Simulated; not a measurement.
The calculation's input:

```
crystal:
  lattice:
    - [2.51266, -4.255227, 0.0]
    - [2.51266, 4.255227, 0.0]
    - [0.0, 0.0, 8.676589]
  atoms:
    - { symbol: K, position: [0.5, 0.5, 0.5] }
    - { symbol: K, position: [0.5, 0.5, 0.0] }
    - { symbol: I, position: [0.84023, 0.15977, 0.25] }
    - { symbol: I, position: [0.15977, 0.84023, 0.75] }
total_charge: 0.25
basis:
  ecutwfc: 420
  fft_grid_basis: typed
kpoints:
  mp_grid: { grid: [8, 8, 4] }
hamiltonian:
  xc: pbe
  pseudopotentials: { kind: paw }
scf:
  occupations: { method: gaussian, width: 0.05 }
output:
  forces: true
  stress: true
  eigenvalues: true
  bader: true
  write_density: true
  volumetric_format: npy
```

Command:

```sh
dft run input.yaml --threads 1 --pin off --max-ram 2560MiB --backend cpu --events-out ev --progress --plain --runs-dir out
```

The picture shows the conventional cell (a = 5.03 Å, b = 8.51 Å, c = 8.68 Å, α = 90.00°, β = 90.00°, γ = 90.00°).

Space group Cmcm. The cell comes from a database of computed structures, not from a measurement.

Computed with DFT PBE, scalar-relativistic, plane waves, PAW.

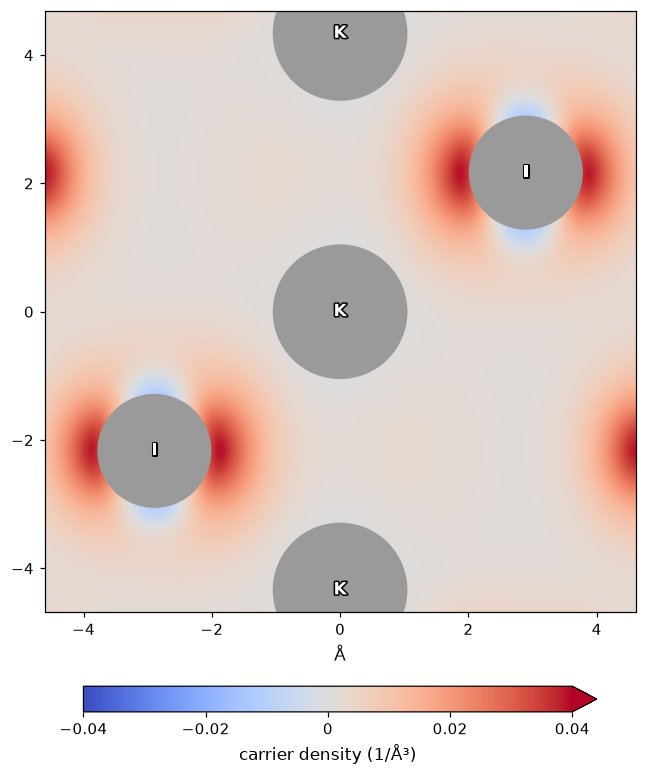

KI. Where the hole sits when 0.25 electron is taken from the 4-atom cell of the calculation (uniform compensating background, atoms fixed); the change of density for each carrier, counted positive where the carrier is: a map on the (100) plane of the conventional cell, with grey discs over the atomic cores. Cores are masked to 1.0 Å (K) and 0.9 Å (I).

The plotted fields are those of the smooth pseudo-waves, so they aren't physical inside the PAW spheres.

Question: Where does the doped charge go?

Answer: Summed over atomic cells sized by the Bader volumes, the hole divides as I about 90 % and K about 10 %; the most favoured element is I, which fills 75 % of the volume.
- Over the whole cell, outside the cores, it is densest 1.1 Å from an iodine nucleus.
- The counter-flow of charge adds up to under 0.1 e for each carrier.
- These are shares of the net change, screening included; the states that take the carrier can be more concentrated.
- This is very heavy doping, far beyond the dilute limit.

Run times: 58 s (hole) and 67 s (base cell), on 1 thread of Arm Neoverse N1, with other jobs on the host.
